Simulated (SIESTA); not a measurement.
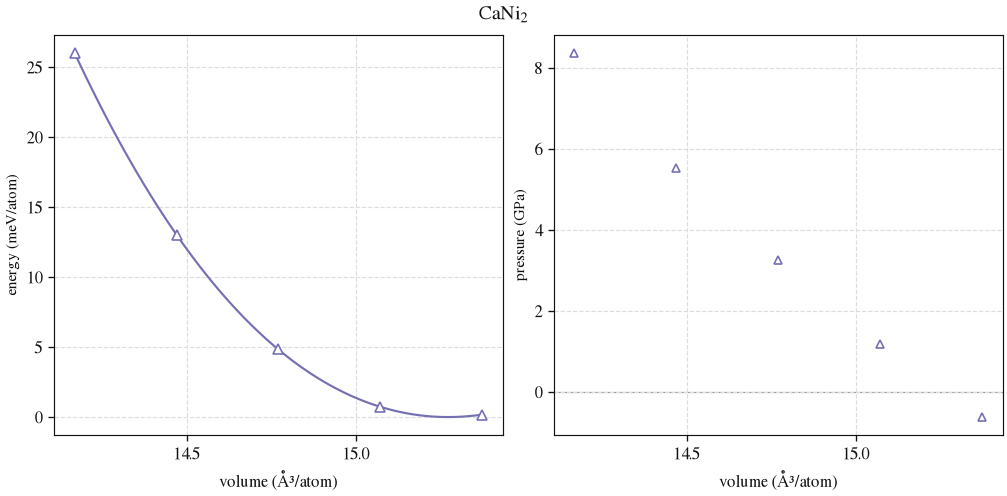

Plotted: energy and pressure against volume for CaNi₂, space group Fd-3m (No. 227).

Cell as given: a = 5.038 Å, b = 5.038 Å, c = 5.038 Å, α = 60.00°, β = 60.00°, γ = 60.00°; 6 atoms.

How it was computed, with SIESTA 5.4.2: DFT in numerical atomic orbitals with pseudopotentials, collinear spins; energies at scaled volumes of the given cell, shape and fractions fixed, counted from the fit's minimum, third-order Birch-Murnaghan fit. Level: PBE, collinear spin.

k mesh 5×5×5; occupations Fermi–Dirac; smearing width 0.05 eV; potentials PseudoDojo 0.4 standard, converted to PSML; program settings basis TZP, mesh cutoff 800 Ry.

The numbers behind the figure:

| volume (Å³/atom) | energy (meV/atom) | pressure (GPa) |
| --- | --- | --- |
| 14.17 | 26.02 | 8.37 |
| 14.47 | 13.02 | 5.52 |
| 14.77 | 4.83 | 3.25 |
| 15.07 | 0.72 | 1.19 |
| 15.37 | 0.18 | −0.62 |

Limits of the calculation: mulliken charges of long orbitals; short basis over semicore shells.

Cost: the PBE equation of state behind this (6 atoms in its input) took 46 min of wall time on one thread of Arm Neoverse V1. The host was shared with other jobs, which can slow a run.
